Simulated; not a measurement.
Single-point calculation, with input and output: Pt$_{32}$Te$_{31}$S (charge +1) (part 1 of 3)

The run: single-point calculation of Pt$_{32}$Te$_{31}$S (defect cell, 64 atoms in the cell, total charge +1). Method and program: DFT PBE, scalar-relativistic, plane waves, PAW, spin-polarised.

The structure derives from an entry of the Crystallography Open Database.

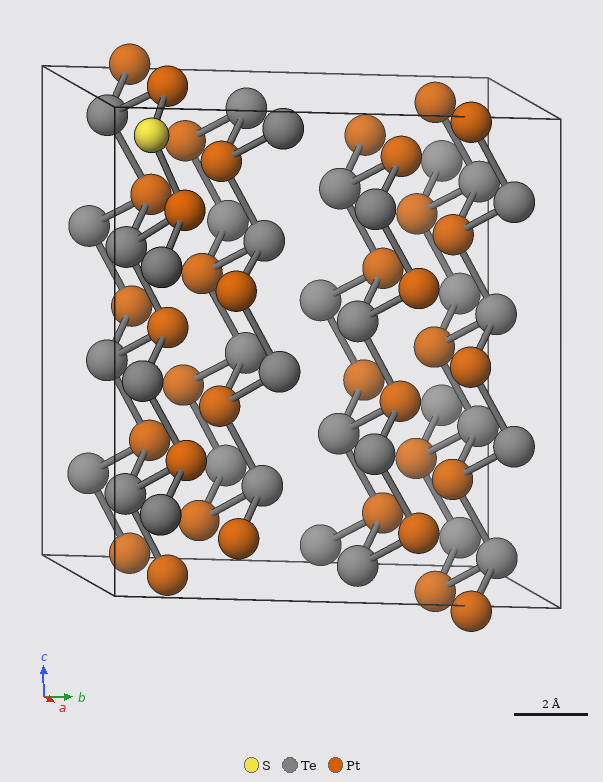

Figure 1. The input geometry (ball-and-stick view of the cell of the calculation, seen slightly off an axis). An atom can appear more than once, as a periodic image.

**Key numbers**

| quantity | value |
| --- | --- |
| outcome | converged |
| electrons treated | 1077 |
| free energy | −618052.7919 eV |
| Fermi energy | 14.332 eV |
| gap on the k-point mesh | none (metallic) |
| net moment of the cell | 0.00 μB |
| integrated absolute moment | 0.00 μB |
| largest force (length of the vector) | 0.082 eV/Å |
| hardware | 8 threads of Intel Xeon (Sapphire Rapids), 32 GiB of memory available, shared host |
| wall time | 2.4 min (CPU time 19 min) |
| peak memory | 10 GiB |

Notes on the run: starting moments were lost or changed. The cell is charged and computed with a neutralising background, so its energy and pressure depend on the cell and aren't those of a real crystal. Spin–orbit coupling is left out, which matters for Pt.

**Input**
```yaml
crystal:
  lattice:
    - [3.963132, 6.864345, 0.0]
    - [0.0, -2.288115, -13.322067]
    - [-11.889397, 6.864346, 0.0]
  atoms:
    - { symbol: S, position: [0.7762732599, 0.1190867208, 0.9263817646], spin: 0.2 }
    - { symbol: Te, position: [0.2723870829, 0.1017181644, 0.9245599007] }
    - { symbol: Te, position: [0.5252180952, 0.1032405038, 0.6764584239] }
    - { symbol: Te, position: [0.3983839553, 0.6025824034, 0.7975523489] }
    - { symbol: Te, position: [0.0213880808, 0.1016409052, 0.6768029548] }
    - { symbol: Te, position: [0.8985665639, 0.6009150317, 0.7976327879] }
    - { symbol: Te, position: [0.2723367219, 0.1008159904, 0.4232819692] }
    - { symbol: Te, position: [0.1478256898, 0.5999260562, 0.5476667253] }
    - { symbol: Te, position: [0.7732277758, 0.0995633109, 0.4231279562] }
    - { symbol: Te, position: [0.6490055497, 0.6017723042, 0.5471972125] }
    - { symbol: Te, position: [0.0207162583, 0.0996937301, 0.1707455179] }
    - { symbol: Te, position: [0.8983698722, 0.599106203, 0.2966216067] }
    - { symbol: Te, position: [0.5242787259, 0.1013618165, 0.1714185887] }
    - { symbol: Te, position: [0.3985798918, 0.6000481193, 0.2964467803] }
    - { symbol: Te, position: [0.6482529872, 0.6017186279, 0.0471390378] }
    - { symbol: Te, position: [0.1483856931, 0.6001483209, 0.0471464827] }
    - { symbol: Te, position: [0.8522254605, 0.4018493769, 0.9533737956] }
    - { symbol: Te, position: [0.3512720664, 0.4006460052, 0.9527035443] }
    - { symbol: Te, position: [0.601902875, 0.3999196108, 0.7029231547] }
    - { symbol: Te, position: [0.4785207022, 0.9019185422, 0.826176411] }
    - { symbol: Te, position: [0.1026592304, 0.3997480692, 0.7019316107] }
    - { symbol: Te, position: [0.9777298586, 0.8993709149, 0.8260218451] }
    - { symbol: Te, position: [0.3522841083, 0.3988249458, 0.4526151217] }
    - { symbol: Te, position: [0.228041672, 0.8991780606, 0.5759776856] }
    - { symbol: Te, position: [0.8499837341, 0.3939308663, 0.4560021718] }
    - { symbol: Te, position: [0.726726114, 0.8993411806, 0.5756383038] }
    - { symbol: Te, position: [0.1037081783, 0.3944978287, 0.201207688] }
    - { symbol: Te, position: [0.9771749951, 0.8989053422, 0.3261827177] }
    - { symbol: Te, position: [0.5953909653, 0.3966666984, 0.2014196784] }
    - { symbol: Te, position: [0.4772062277, 0.899327777, 0.3256756064] }
    - { symbol: Te, position: [0.7269319641, 0.9008869704, 0.0768902896] }
    - { symbol: Te, position: [0.2281857686, 0.8996392422, 0.0766806092] }
    - { symbol: Pt, position: [0.6728707522, 0.695678733, 0.8891202658] }
    - { symbol: Pt, position: [0.171905809, 0.695961985, 0.8900378027] }
    - { symbol: Pt, position: [0.4224918662, 0.6952039663, 0.6389293291] }
    - { symbol: Pt, position: [0.2961812508, 0.195782587, 0.7670039493] }
    - { symbol: Pt, position: [0.922516502, 0.6947249787, 0.6398785649] }
    - { symbol: Pt, position: [0.7960768613, 0.1905590927, 0.7765519002], spin: 0.2 }
    - { symbol: Pt, position: [0.1715653817, 0.6931702919, 0.3891493398] }
    - { symbol: Pt, position: [0.0457161976, 0.1931432007, 0.51728479] }
    - { symbol: Pt, position: [0.6728760472, 0.6934240664, 0.3881548545] }
    - { symbol: Pt, position: [0.5467405747, 0.1928069944, 0.5159136194] }
    - { symbol: Pt, position: [0.9227302522, 0.6942895815, 0.1394994968] }
    - { symbol: Pt, position: [0.7966531749, 0.1936624696, 0.2650334548] }
    - { symbol: Pt, position: [0.4215017709, 0.6947946008, 0.1385952498] }
    - { symbol: Pt, position: [0.2954500423, 0.1927705529, 0.2639153391] }
    - { symbol: Pt, position: [0.5578996683, 0.1902058645, 0.0102243753], spin: 0.2 }
    - { symbol: Pt, position: [0.0325409888, 0.1906872155, 0.010742779], spin: 0.2 }
    - { symbol: Pt, position: [0.9529562472, 0.8069420924, 0.9852123582] }
    - { symbol: Pt, position: [0.4548290702, 0.8071728993, 0.983771989] }
    - { symbol: Pt, position: [0.7038255521, 0.8070104693, 0.7342344564] }
    - { symbol: Pt, position: [0.5775495057, 0.307750466, 0.8611972524] }
    - { symbol: Pt, position: [0.2049184093, 0.8065360121, 0.73476991] }
    - { symbol: Pt, position: [0.0784059516, 0.3078227624, 0.8609676532] }
    - { symbol: Pt, position: [0.4536185813, 0.805394366, 0.4832558514] }
    - { symbol: Pt, position: [0.3287332765, 0.3050491008, 0.6105385071] }
    - { symbol: Pt, position: [0.9538698478, 0.8052921712, 0.4844607257] }
    - { symbol: Pt, position: [0.8262344176, 0.3006904742, 0.6164528885] }
    - { symbol: Pt, position: [0.2035080253, 0.8052448104, 0.2343943726] }
    - { symbol: Pt, position: [0.0777128183, 0.3035982389, 0.3613332653] }
    - { symbol: Pt, position: [0.7032688248, 0.8055504281, 0.2337318152] }
    - { symbol: Pt, position: [0.5772217326, 0.3040093664, 0.3603335499] }
    - { symbol: Pt, position: [0.8263177462, 0.3061645733, 0.1102735115] }
    - { symbol: Pt, position: [0.3259386569, 0.2985363226, 0.1050837675] }
magnetization:
  spin_polarized: true
total_charge: 1
basis:
  ecutwfc: 420
  fft_grid_basis: typed
kpoints:
  mp_grid: { grid: [2, 1, 1] }
hamiltonian:
  xc: pbe
  pseudopotentials: { kind: paw }
scf:
  occupations: { method: gaussian, width: 0.05 }
output:
  forces: true
  stress: false
  eigenvalues: true
  bader: true
  write_density: true
  volumetric_format: npy
  populations: true
```

Run as:
```bash
dft run input.yaml --threads 8 --pin off --max-ram 16384MiB --backend cpu --events-out ev --progress --plain --runs-dir out
```

**Output**
```
Engine: dft, x86_64-unknown-linux-gnu
Pseudopotentials: kind: paw
Pseudopotential: S, paw, valence charge 6, recommended cutoff 420 eV (normal), S.paw
Pseudopotential: Te, paw, valence charge 16, recommended cutoff 420 eV (normal), Te.paw
Pseudopotential: Pt, paw, valence charge 18, recommended cutoff 420 eV (normal), Pt.paw
Functional definition: PBE
  parameter kappa = 0.804
  parameter beta = 0.06672455060314922
  exchange = pbe_x(kappa = kappa, mu = beta*pi^2/3)
  correlation = pbe_c(beta = beta)
Crystal: 64 atoms, lattice volume = 1449.670 Å³
Basis set: ecut = 420 eV, 28355 PW (Γ), exchange–correlation on 108×192×192 points (8 copies of the dense FFT grid, shifted against one another)
Bands: 647, of which v1, the nominal top of the filled ones, is band 539 counted from 1 (538 counted from 0)
Symmetry: 1 space group operations
Space group: P1 (ITA 1), of the structure as read, at distance tolerance 1.1e-4 Å
Magnetic group: BNS 1.1 (UNI 1), of the structure as read, at distance tolerance 1.1e-4 Å
k-points: 2
Non-local potential: S, projectors of the file, l = 0: 2, l = 1: 2, l = 2: 2
Non-local potential: Te, projectors of the file, l = 0: 2, l = 1: 2, l = 2: 2, l = 3: 2
Non-local potential: Pt, projectors of the file, l = 0: 3, l = 1: 2, l = 2: 2, l = 3: 1
PAW form: soft (Blöchl's): semilocal exchange-correlation on the pseudo side does not see the compensation charge
PAW one-centre angular grid: S, 110 points (default); XC on 64 Gauss nodes
PAW one-centre angular grid: Te, 590 points (default); XC on 64 Gauss nodes
PAW one-centre angular grid: Pt, 590 points (default); XC on 64 Gauss nodes
Initial density: superposition of atomic densities (chi_scale 0.1, normalization cell, long waves kept (reshape's long-wave potential 0.17 eV rms))
Starting moments: Σ|m| = 0.8 μB on 4 of 64 sites
Initial wavefunctions: pseudopotential atomic-orbital guess
Functional: x = pbe(κ = 0.804, μ = 0.2195149727645171), c = pbe(β = 0.06672455060314922)
SCF iter   1: F=—  HF=-618060.110842 eV  |F-HF|=—  |Δ(HF+E_count)|=         —  Δρ=2.73e-2 (↑2.73e-2 ↓2.66e-2)  dr2=3.61e1  dr2_m=4.00e-2  M=0.032 μB ∫|m|=0.100 μB  β_m=0.30  ethr=3.10e-3  ⟨swp⟩=6.0  Hψ=9467  notcnv=0  defer=18
Mixer restart at iter 1: flushing history
preconditioner: auto → Kerker (q_TF=auto, 2.596 Å⁻¹)  [metal: Δε(μ)=0.028 eV  Ē_g=8.568 eV  σ=0.050 eV  W_gap=0.30  n_scr=426 (ndim 8)  ℏωp=22.0 eV  f_vac=0.009  D(μ)=25.44/eV (n_scr^D=140)]
spin=Collinear: Kerker preconditioning applied to the charge; magnetization (m = ρ↑ − ρ↓) channel mixes plain (no charge-response kernel on spin).
SCF iter   2: F=—  HF=-618055.926829 eV  |F-HF|=—  |Δ(HF+E_count)|=    4.18e0  Δρ=1.81e-2 (↑1.81e-2 ↓1.76e-2)  dr2=1.76e1  dr2_m=2.08e-2  M=0.024 μB ∫|m|=0.073 μB  β_m=0.54  ethr=3.10e-3  ⟨swp⟩=2.0  Hψ=3014  notcnv=0  defer=302
SCF iter   3: F=—  HF=-618053.338225 eV  |F-HF|=—  |Δ(HF+E_count)|=    2.59e0  Δρ=5.19e-3 (↑5.19e-3 ↓5.14e-3)  dr2=4.60e0  dr2_m=1.28e-3  M=0.008 μB ∫|m|=0.024 μB  β_m=0.77  ethr=1.63e-3  ⟨swp⟩=2.0  Hψ=3384  notcnv=0  defer=392
SCF iter   4: F=—  HF=-618052.840457 eV  |F-HF|=—  |Δ(HF+E_count)|=   4.98e-1  Δρ=1.49e-3 (↑1.49e-3 ↓1.49e-3)  dr2=4.22e-1  dr2_m=1.67e-5  M=-0.000 μB ∫|m|=0.003 μB  β_m=0.81  ethr=4.27e-4  ⟨swp⟩=2.0  Hψ=3016  notcnv=0  defer=392
SCF iter   5: F=—  HF=-618052.802431 eV  |F-HF|=—  |Δ(HF+E_count)|=   3.80e-2  Δρ=8.17e-4 (↑8.17e-4 ↓8.09e-4)  dr2=1.38e-1  dr2_m=1.22e-5  M=-0.000 μB ∫|m|=0.002 μB  β_m=0.86  ethr=3.92e-5  ⟨swp⟩=2.0  Hψ=3522  notcnv=0  defer=392
SCF iter   6: F=—  HF=-618052.791006 eV  |F-HF|=—  |Δ(HF+E_count)|=   1.14e-2  Δρ=3.78e-4 (↑3.78e-4 ↓3.78e-4)  dr2=1.88e-2  dr2_m=3.06e-7  M=-0.000 μB ∫|m|=0.001 μB  β_m=0.91  ethr=1.28e-5  ⟨swp⟩=2.0  Hψ=3612  notcnv=0  defer=392
SCF iter   7: F=—  HF=-618052.791104 eV  |F-HF|=—  |Δ(HF+E_count)|=   9.84e-5  Δρ=1.45e-4 (↑1.45e-4 ↓1.43e-4)  dr2=4.55e-3  dr2_m=1.77e-7  M=-0.000 μB ∫|m|=0.000 μB  β_m=0.95  ethr=1.74e-6  ⟨swp⟩=2.0  Hψ=3612  notcnv=0  defer=392
SCF iter   8: F=—  HF=-618052.791977 eV  |F-HF|=—  |Δ(HF+E_count)|=   8.72e-4  Δρ=8.59e-5 (↑8.59e-5 ↓8.58e-5)  dr2=2.15e-3  dr2_m=4.92e-10  M=-0.000 μB ∫|m|=0.000 μB  β_m=0.98  ethr=4.22e-7  ⟨swp⟩=2.0  Hψ=3610  notcnv=0  defer=392
SCF iter   9: F=—  HF=-618052.791839 eV  |F-HF|=—  |Δ(HF+E_count)|=   1.38e-4  Δρ=5.92e-5 (↑5.92e-5 ↓5.92e-5)  dr2=7.13e-4  dr2_m=2.53e-9  M=-0.000 μB ∫|m|=0.000 μB  β_m=0.96  ethr=1.99e-7  ⟨swp⟩=2.0  Hψ=3612  notcnv=0  defer=392
SCF iter  10: F=—  HF=-618052.791815 eV  |F-HF|=—  |Δ(HF+E_count)|=   2.35e-5  Δρ=3.16e-5 (↑3.16e-5 ↓3.16e-5)  dr2=1.21e-4  dr2_m=7.40e-11  M=0.000 μB ∫|m|=0.000 μB  β_m=0.93  ethr=6.62e-8  ⟨swp⟩=2.0  Hψ=4280  notcnv=0  defer=392
SCF iter  11: F=—  HF=-618052.791851 eV  |F-HF|=—  |Δ(HF+E_count)|=   3.60e-5  Δρ=1.50e-5 (↑1.50e-5 ↓1.50e-5)  dr2=4.01e-5  dr2_m=2.16e-11  M=-0.000 μB ∫|m|=0.000 μB  β_m=0.96  ethr=1.13e-8  ⟨swp⟩=2.0  Hψ=3612  notcnv=0  defer=392
SCF iter  12: F=—  HF=-618052.791849 eV  |F-HF|=—  |Δ(HF+E_count)|=   2.33e-6  Δρ=8.67e-6 (↑8.67e-6 ↓8.66e-6)  dr2=1.40e-5  dr2_m=1.07e-11  M=-0.000 μB ∫|m|=0.000 μB  β_m=0.94  ethr=3.73e-9  ⟨swp⟩=2.0  Hψ=3612  notcnv=0  defer=392
SCF iter  13: F=—  HF=-618052.791850 eV  |F-HF|=—  |Δ(HF+E_count)|=   1.05e-6  Δρ=4.24e-6 (↑4.24e-6 ↓4.24e-6)  dr2=3.07e-6  dr2_m=2.42e-12  M=0.000 μB ∫|m|=0.000 μB  β_m=0.90  ethr=1.30e-9  ⟨swp⟩=2.0  Hψ=3990  notcnv=0  defer=392
SCF iter  14: F=—  HF=-618052.791850 eV  |F-HF|=—  |Δ(HF+E_count)|=   4.23e-7  Δρ=2.49e-6 (↑2.48e-6 ↓2.49e-6)  dr2=1.15e-6  dr2_m=1.30e-12  M=0.000 μB ∫|m|=0.000 μB  β_m=0.82  ethr=2.85e-10  ⟨swp⟩=2.0  Hψ=4052  notcnv=0  defer=392
SCF iter  15: F=—  HF=-618052.791850 eV  |F-HF|=—  |Δ(HF+E_count)|=   3.38e-9  Δρ=1.30e-6 (↑1.30e-6 ↓1.30e-6)  dr2=2.64e-7  dr2_m=5.61e-13  M=0.000 μB ∫|m|=0.000 μB  β_m=0.81  ethr=1.07e-10  ⟨swp⟩=2.0  Hψ=3600  notcnv=0  defer=392
SCF iter  16: F=-618052.791850 eV  HF=-618052.791850 eV  |F-HF|=4.00e-8  |Δ(HF+E_count)|=   2.08e-8  Δρ=7.80e-7 (↑7.80e-7 ↓7.78e-7)  dr2=7.94e-8  dr2_m=2.49e-13  M=0.000 μB ∫|m|=0.000 μB  ethr=9.29e-12  ⟨swp⟩=10.5  Hψ=13343  notcnv=0
SCF 1 converged in 16 iterations: F = -618052.791850 eV  dr2 = 7.94e-8
  greatest PAW one-centre occupation: 1.000 electrons in one spin orbital (limit 2), on the Pt atom at site 37 (counted from 0), in its partial waves of l = 0
```

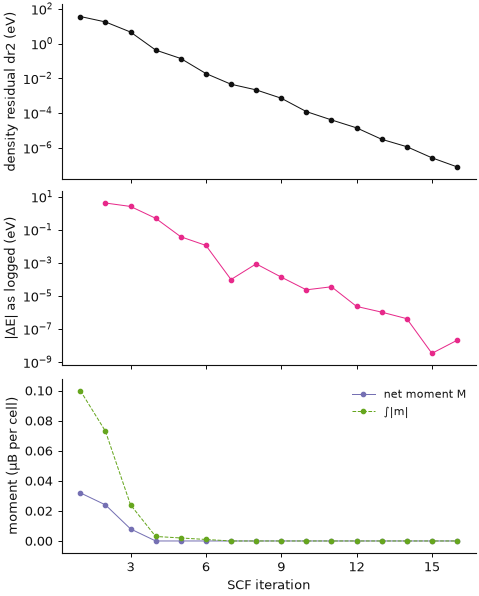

Figure 2. Convergence of the self-consistent field: density residual dr2, size of the energy change and magnetic moment against the SCF iteration. The residual falls at every step. The net moment stays at 0.0 μB per cell, and ∫|m| falls to zero.

```
WARN: the starting moments were not kept: the SCF closed with an absolute magnetisation of 1.1e-6 μB, where they sum to 0.8 μB in size (4 sites). That is at most 0.1 of that sum. Measured as dr2_m measures the in/out step, that magnetisation stands 7.2e-15 eV from none, at or under the dr2_threshold of 1.0e-7 eV: it is no larger than a step whose dr2_m would equal this threshold. The system may hold no moment; this SCF shows only that its start led to no more than that. To try another start: raise the starting moments (crystal.atoms[].spin, magnetization.per_species, magnetization.initial_magnetization, or on a non-collinear deck that types none of these the spinor_matrix: blocks that start its atoms; where the total moment is fixed, keep their sum and leave initial_magnetization as it is; typed ones take the place of any that the run laid by itself, positive ones on a crystal's lanthanoids without a Hubbard term where scf.initial_density.shell_occupations: [] is typed) or, if the notice of its spin-set hold's release reads "site moments contracting" or "site moments show no strong build", lengthen the hold (scf.mixing.spin_hold: { on: { confirm: 4 } }). Each may lead to a state that holds a moment. A second SCF, from the converged charge density, with the starting moments and any scf.initial_density.shell_occupations laid on it anew, would have followed, and was not run: the deck does not ask for one (magnetization.retry_lost_moments is false, the default). To let it run, set magnetization.retry_lost_moments: true and run the deck again, where that key's refused combinations let it; where memory then withholds it, that run's warning says so.
SCF converged after 16 iterations
Magnetization: 0.0000 μB (538.5000 up, 538.5000 down)
Absolute magnetization: 0.0000 μB (∫|ρ↑−ρ↓|, with the PAW one-centre terms)
Spin contamination: 0.0000 ħ² per cell (⟨S²⟩ above its minimum at these occupations)
Per-site moments (μB) at R_I (Å): [(-5.6486821374636837e-8, 0.9657292072197978), (1.4352784544573251e-8, 1.0698160467719102), (5.4949889459129795e-9, 1.0712239863959259), (3.54502541481806e-9, 1.0707259710844705), (9.800647586021079e-9, 1.0718299847887007), (-1.9751644030515472e-9, 1.0700204760992984), (3.489260502341727e-9, 1.0724190771483668), (7.404136436568194e-9, 1.0720858489247953), (1.4630074132204142e-9, 1.0725933070399962), (8.468901557831948e-10, 1.069893864311286), (1.0862730543271956e-8, 1.0733196778490837), (1.082859316054757e-8, 1.0711182740688825), (7.3173700584941894e-9, 1.0730203460026593), (7.379962057763234e-9, 1.0733794541740407), (2.8219846828482533e-9, 1.0717980602121036), (7.667693239051247e-9, 1.0730062010297956), (1.5392696258302096e-9, 1.0715933672946496), (1.5615473425591078e-9, 1.070058032603482), (7.638560867778583e-10, 1.0676225247817777), (7.225723505076798e-9, 1.0721066553977778), (6.522363355563611e-9, 1.0706881215401935), (1.0558177136250048e-8, 1.0729818968434082), (1.3369896033939695e-8, 1.0707545540242962), (7.815929829920336e-9, 1.071626558755905), (7.605929609762666e-9, 1.0769211094047026), (4.024774453629863e-9, 1.069707941530119), (9.099863925847775e-9, 1.0731145421050576), (2.781742418516583e-9, 1.072018754610069), (5.2606752900398825e-9, 1.0724033902443204), (-2.6478197577534875e-10, 1.0695343723626316), (3.438639453723434e-9, 1.0702053261664144), (1.0408851036048054e-8, 1.0716170821100008), (5.727117076784181e-12, 1.0717980602121036), (1.8638957013804495e-9, 1.0730062010297956), (1.1285613418199756e-10, 1.0707259710844705), (5.0463193132198485e-9, 1.0698160467719102), (1.9663072307930295e-9, 1.0700204760992984), (-1.0722203152178151e-8, 0.9657292072197978), (4.085228896147769e-9, 1.0720858489247953), (5.289148176273002e-10, 1.0718299847887007), (4.853806206852534e-9, 1.069893864311286), (2.1267939383443674e-9, 1.0712239863959259), (1.4832729859322104e-9, 1.0711182740688825), (8.835264822147087e-10, 1.0725933070399962), (7.788170484708373e-9, 1.0733794541740407), (-1.1374199326759821e-10, 1.0724190771483668), (-8.89206189933054e-9, 0.9713987469905951), (-1.181023774275154e-8, 0.9794487229479963), (-2.0771389683515034e-9, 1.0729818968434082), (6.8339907772330735e-9, 1.0721066553977778), (3.987493412547183e-9, 1.069707941530119), (6.308432949065744e-9, 1.0676225247817777), (4.3067094155316925e-10, 1.071626558755905), (5.725951119530303e-9, 1.0706881215401935), (2.790783872387986e-9, 1.0695343723626316), (6.5789237997354555e-9, 1.0707545540242962), (-1.317263468972539e-9, 1.072018754610069), (6.026229365897863e-9, 1.0756472586806929), (2.3840005425186946e-9, 1.0716170821100008), (9.748929907549602e-9, 1.0731145421050576), (-1.076432485950988e-9, 1.0702053261664144), (1.1140712958491137e-8, 1.0724033902443204), (7.363260550442555e-9, 1.0715933672946496), (1.2060407735515057e-8, 1.070058032603482)]
Free energy (F): -618052.791850 eV
Harris-Foulkes:  -618052.791850 eV  (|F-HF|=4.00e-8)
Internal energy: -618052.757059 eV  (E = F + TS)
E sigma→0 (E₀):  -618052.774454 eV
Entropy (-TS):   -0.034792 eV (-0.544 meV/atom)
Fermi energy:    14.331960 eV
--- Per-component energies (eV) ---
  E_band       = -14749.826518
  E_kinetic    = 26150.417949
  E_local      = -110608.842444  (includes V_loc(G=0)·N_el)
  E_nonlocal   = -3209.462347
  E_hartree    = 53498.526977
  E_xc         = -12340.351492
  E_vxc        = -13025.678631  (∫ρ·V_xc dr)
  E_paw        = -447680.495290  (= ΣΔE_a)
  E_vpaw       = -21053.352284  (= ΣTr[D̂ρ^β])
  E_aug_tail   = 0.000102  (compensation charges beyond the density's cutoff)
  E_ewald      = -123862.550513
  E_smearing   = -0.034792  (= −TS)
  E_closure    = -0.000000  (closes the sum)
  E_deformation_potential = 19.576388  (in the stress; not in F)
  Σ components = -618052.791850   (vs F -618052.791850, Δ=0.00e0)
```
